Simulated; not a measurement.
# What a change does: single-point calculation on Cu

System: Cu (I4/mmm, 1 atom in the cell).
Method of run A: DFT PBE, scalar-relativistic, plane waves, PAW, no spin polarisation.

The structure derives from a Materials Project entry. Text and figures count atoms from 1; the logs count them from 0 in places.

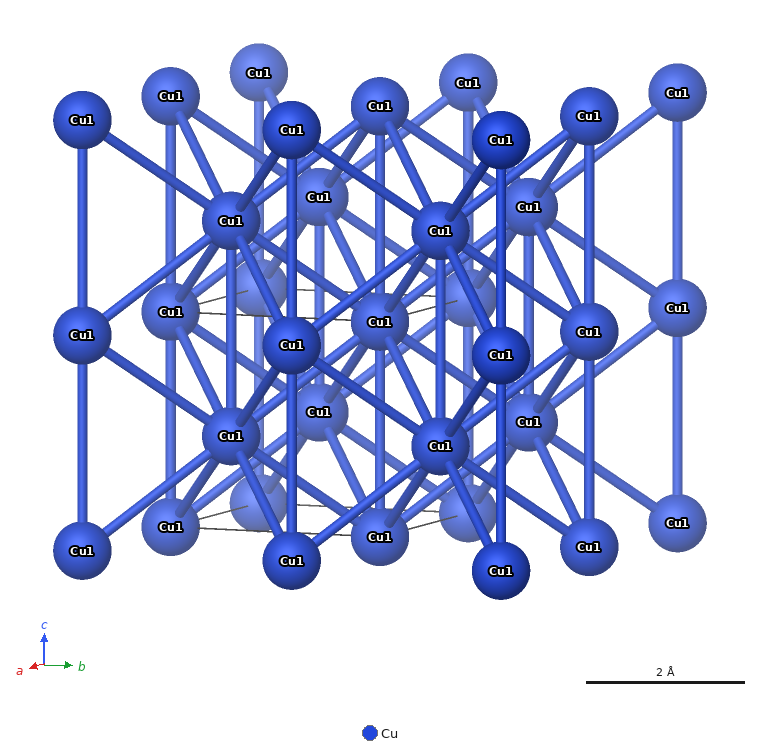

Fig. 1: The structure as given in the input (ball-and-stick view of the cell 2 times as large as that of the calculation, set on its symmetry axes, repeated 2 × 2 × 2, seen slightly off an axis; atoms are numbered from 1 in the order of the input).

## Input, run A
```yaml
crystal:
  lattice:
    - [-1.44279332, 1.44279332, 1.37608145]
    - [1.44279332, -1.44279332, 1.37608145]
    - [1.44279332, 1.44279332, -1.37608145]
  atoms:
    - { symbol: Cu, position: [0.0, 0.0, 0.0] }
basis:
  ecutwfc: 420
kpoints:
  mp_grid: { grid: [8, 8, 8] }
hamiltonian:
  xc: pbe
scf:
  occupations: { method: gaussian, width: 0.1 }
output:
  forces: true
  stress: true
  eigenvalues: true
```

Command:
```bash
dft run input.yaml --threads 1 --pin off --max-ram 2560MiB --backend cpu --events-out ev --progress --plain --runs-dir out
```

Hardware: 1 thread of Arm Neoverse V1, 24 GiB of memory available, shared host.

## Output, shortened to warnings, some set-up lines, iterations and results (run A)
```
Basis set: ecut = 420 eV, 225 PW (Γ), exchange–correlation on 36×36×36 points (8 copies of the dense FFT grid, shifted against one another)
Symmetry: 16 space group operations
k-points: 59 of 512
Initial density: superposition of atomic densities (neutral atoms: chi_scale 0, normalization atom), corrected by the library's trained network
[...]
SCF iter   1: F=—  HF=-6625.090069 eV  |F-HF|=—  |Δ(HF+E_count)|=         —  Δρ=1.84e-3  dr2=1.32e-4  ethr=1.77e-3  ⟨swp⟩=5.4  Hψ=4126  notcnv=0
SCF iter   2: F=—  HF=-6625.090186 eV  |F-HF|=—  |Δ(HF+E_count)|=   1.17e-4  Δρ=7.42e-4  dr2=1.16e-5  ethr=6.93e-7  ⟨swp⟩=2.3  Hψ=1798  notcnv=0
SCF iter   3: F=—  HF=-6625.090199 eV  |F-HF|=—  |Δ(HF+E_count)|=   1.32e-5  Δρ=3.55e-4  dr2=6.14e-6  ethr=6.10e-8  ⟨swp⟩=2.1  Hψ=1239  notcnv=0
SCF iter   4: F=-6625.090199 eV  HF=-6625.090199 eV  |F-HF|=2.88e-8  |Δ(HF+E_count)|=   1.83e-7  Δρ=1.32e-5  dr2=5.51e-9  ethr=3.23e-8  ⟨swp⟩=2.8  Hψ=1147  notcnv=0
SCF iter   5: F=-6625.090199 eV  HF=-6625.090199 eV  |F-HF|=4.68e-10  |Δ(HF+E_count)|=   9.42e-9  Δρ=4.48e-6  dr2=6.02e-10  ethr=2.90e-11  ⟨swp⟩=2.0  Hψ=1360  notcnv=0
SCF iter   6: F=-6625.090199 eV  HF=-6625.090199 eV  |F-HF|=7.28e-12  |Δ(HF+E_count)|=  7.80e-10  Δρ=2.87e-7  dr2=3.15e-12  ethr=3.17e-12  ⟨swp⟩=2.4  Hψ=2655  notcnv=0
SCF 1 converged in 6 iterations: F = -6625.090199 eV  dr2 = 3.15e-12
SCF converged after 6 iterations
Free energy (F): -6625.090199 eV
Harris-Foulkes:  -6625.090199 eV  (|F-HF|=7.28e-12)
Internal energy: -6625.085089 eV  (E = F + TS)
E sigma→0 (E₀):  -6625.087644 eV
Entropy (-TS):   -0.005110 eV (-5.110 meV/atom)
Fermi energy:    17.524459 eV
--- Per-component energies (eV) ---
  E_band       = -348.528448
  E_kinetic    = 300.323224
  E_local      = -3994.001116  (includes V_loc(G=0)·N_el)
  E_nonlocal   = 389.516610
  E_hartree    = 1761.311035
  E_xc         = -89.849613
  E_vxc        = -115.972510  (∫ρ·V_xc dr)
  E_paw        = -1662.450856  (= ΣΔE_a)
  E_vpaw       = -451.016897  (= ΣTr[D̂ρ^β])
  E_aug_tail   = 0.000278  (compensation charges beyond the density's cutoff)
  E_ewald      = -3329.934651
  E_smearing   = -0.005110  (= −TS)
  E_closure    = -0.000000  (closes the sum)
  Σ components = -6625.090199   (vs F -6625.090199, Δ=0.00e0)
--- Forces (eV/Å), atoms counted from 1 ---
  atom   1  Cu     0.00000000     0.00000000     0.00000000
  max |Σ_I F_I| component: 9.86e-32 eV/Å
--- Stress (GPa, compression-positive) ---
        7.310264       0.000000       0.000000
        0.000000       7.310264       0.000000
        0.000000       0.000000       7.827547
  P = ⅓ Tr σ = 7.4827 GPa (74.827 kbar)
```

The input of run B differs as follows (lines with − go, lines with + come):
```diff
-  mp_grid: { grid: [8, 8, 8] }
+  mp_grid: { grid: [10, 10, 10] }
-  xc: pbe
+  xc: hse06
```

How does run B compare with run A?

The total energies belong to different methods, so their difference says nothing on which is more stable or more accurate. The functional changes from PBE to HSE06. The SCF takes 18 iterations against 6. The irreducible k-points go from 59 to 102.

## Output, shortened to warnings, some set-up lines, iterations and results (run B)
```
Warning: output.stress: scf.convergence.dr2_threshold = 1e-7 eV (the SCF's general default) is looser than the 1e-10 eV advised for a printed stress (1e-10 eV for each atom of the cell: 1). What an SCF threshold leaves in a stress goes as its square root, and in the free energy as the threshold itself, and one threshold admits the most on a small cell: of the crystals measured, under no hybrid …
Warning: output.stress: scf.exx.energy_threshold = 1e-6 eV is looser than the 1e-8 eV advised for a stress under a hybrid functional (1e-8 eV for each atom of the cell: 1). Every SCF of the exchange loop can meet its threshold on dr2 while the loop round them stops early: no threshold on dr2 bounds what that leaves in the stress. Set scf.exx.energy_threshold to 1e-8 eV or tighter. The threshold …
Basis set: ecut = 420 eV, 225 PW (Γ), exchange–correlation on 36×36×36 points (8 copies of the dense FFT grid, shifted against one another)
Symmetry: 16 space group operations
k-points: 102 of 1000
Initial density: superposition of atomic densities (neutral atoms: chi_scale 0, normalization atom), corrected by the library's trained network
[...]
SCF iter   1: F=—  HF=-6625.107500 eV  |F-HF|=—  |Δ(HF+E_count)|=         —  Δρ=3.35e-3  dr2=6.63e-4  ethr=1.77e-3  ⟨swp⟩=7.3  Hψ=6324  notcnv=0
SCF iter   2: F=—  HF=-6625.107414 eV  |F-HF|=—  |Δ(HF+E_count)|=   8.62e-5  Δρ=5.13e-4  dr2=5.45e-6  ethr=2.76e-8  ⟨swp⟩=3.9  Hψ=6200  notcnv=0  defer=2
SCF iter   3: F=—  HF=-6625.107425 eV  |F-HF|=—  |Δ(HF+E_count)|=   1.16e-5  Δρ=3.11e-4  dr2=3.00e-6  ethr=2.76e-8  ⟨swp⟩=3.0  Hψ=2941  notcnv=0
SCF iter   4: F=—  HF=-6625.107431 eV  |F-HF|=—  |Δ(HF+E_count)|=   5.19e-6  Δρ=8.84e-5  dr2=2.34e-7  ethr=1.58e-8  ⟨swp⟩=2.8  Hψ=2508  notcnv=0
SCF iter   5: F=—  HF=-6625.107431 eV  |F-HF|=—  |Δ(HF+E_count)|=   4.88e-7  Δρ=1.39e-5  dr2=5.37e-9  ethr=1.23e-9  ⟨swp⟩=3.4  Hψ=3003  notcnv=0
[... 11 lines ...]
SCF 2 stopped early in 8 iterations: F = -6624.097433 eV  dr2 = 1.21e-6
SCF iter   1: F=—  HF=-6624.097891 eV  |F-HF|=—  |Δ(HF+E_count)|=         —  Δρ=8.20e-5  dr2=6.15e-7  ethr=2.76e-6  ⟨swp⟩=3.2  Hψ=3294  notcnv=0
SCF iter   2: F=—  HF=-6624.097892 eV  |F-HF|=—  |Δ(HF+E_count)|=   1.33e-6  Δρ=3.03e-5  dr2=2.12e-8  ethr=2.64e-9  ⟨swp⟩=4.0  Hψ=4173  notcnv=0
SCF iter   3: F=-6624.097892 eV  HF=-6624.097892 eV  |F-HF|=3.01e-9  |Δ(HF+E_count)|=   6.54e-9  Δρ=1.62e-5  dr2=5.80e-9  ethr=1.04e-10  ⟨swp⟩=2.5  Hψ=2714  notcnv=0  defer=15
SCF 3 converged in 3 iterations: F = -6624.097892 eV  dr2 = 5.80e-9
  Residual-converged pass: ⟨swp⟩=3.0  Hψ=3230  notcnv=0  max |occ|·‖R‖ = 2.4e-6 eV (tolerance 2.4e-6 eV)  dr2=5.81e-9  dr2_onsite=1.76e-9  max |Δocc| = 2.0e-11
hybrid outer 2: dexx = +9.727e-7 eV, tail = 7.97e-8 eV, Δε = 1.00e-2 eV (about 4.38e-4 eV left of the loop's levels)
hybrid SCF converged: 2 outer / 11 inner (+7 warm-up), last move |dexx| = 9.73e-7 eV, tail = 7.97e-8 eV
Stability not checked: this state was not tested for a lower state beside it, because the functional holds exact exchange (a hybrid, or Hartree-Fock), whose exchange loop this test does not read (fock_operator; see scf.lower_state_search)
Free energy (F): -6624.097893 eV
Frozen-core exchange: fock
Harris-Foulkes:  -6624.097893 eV  (|F-HF|=3.01e-9)
Internal energy: -6624.095311 eV  (E = F + TS)
E sigma→0 (E₀):  -6624.096602 eV
Entropy (-TS):   -0.002581 eV (-2.581 meV/atom)
Fermi energy:    16.993315 eV
--- Per-component energies (eV) ---
  E_band       = -405.976730
  E_kinetic    = 301.457027
  E_local      = -4019.729217  (includes V_loc(G=0)·N_el)
  E_nonlocal   = 400.964935
  E_hartree    = 1783.829959
  E_xc         = -71.607046
  E_vxc        = -91.549417  (∫ρ·V_xc dr)
  E_exx        = -108.952150  (= α·E_x^exact, valence–valence)
  E_paw        = -1579.899183  (= ΣΔE_a)
  E_vpaw       = -346.877974  (= ΣTr[D̂ρ^β])
  E_aug_tail   = 0.000279  (compensation charges beyond the density's cutoff)
  E_ewald      = -3329.934651
  E_core_change = -0.225266  (= ΣΔE_core)
  E_smearing   = -0.002581  (= −TS)
  E_closure    = 0.000001  (closes the sum)
  Σ components = -6624.097893   (vs F -6624.097893, Δ=0.00e0)
--- Forces (eV/Å), atoms counted from 1 ---
  atom   1  Cu     0.00000000     0.00000000     0.00000000
  max |Σ_I F_I| component: 1.26e-29 eV/Å
--- Stress (GPa, compression-positive) ---
        8.014822       0.000000       0.000000
        0.000000       8.014822      -0.000000
       -0.000000      -0.000000       6.002147
  P = ⅓ Tr σ = 7.3439 GPa (73.439 kbar)
```

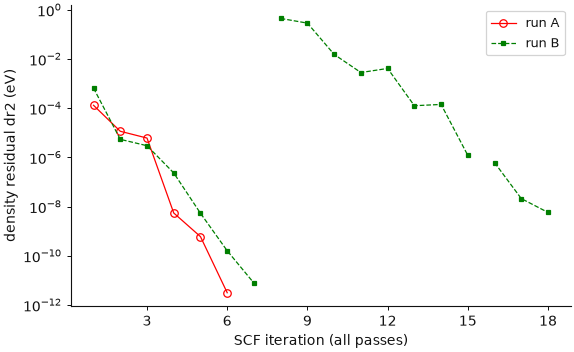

Fig. 2: Convergence of the two runs: density residual dr2 against the SCF iteration. A break in a curve parts two SCF passes. Run A takes 6 iterations in all, and run B takes 18.

## The two runs side by side

| quantity | run A | run B |
| --- | --- | --- |
| outcome | converged | converged |
| free energy per atom (eV) | −6625.0902 | −6624.0979 |
| energy per atom, smearing taken to zero (eV) | −6625.0876 | −6624.0966 |
| gap on the mesh (eV) | 0.00 | 0.00 |
| pressure (GPa) | 7.48 | 7.34 |
| largest force (eV/Å) | 0.000 | 0.000 |
| SCF iterations | 6 | 18 |
| irreducible k-points | 59 | 102 |
| plane waves at Γ | 225 | 225 |
| wall time (shared host) | 0.9 s | 66 s |

For run A: The cell is under a pressure of 7.5 GPa at this level, so it is not at its volume of zero pressure. For run B: Warnings: the exchange loop's threshold is looser than advised for the stress; the SCF threshold is looser than advised for the printed stress. The cell is under a pressure of 7.3 GPa at this level, so it is not at its volume of zero pressure.
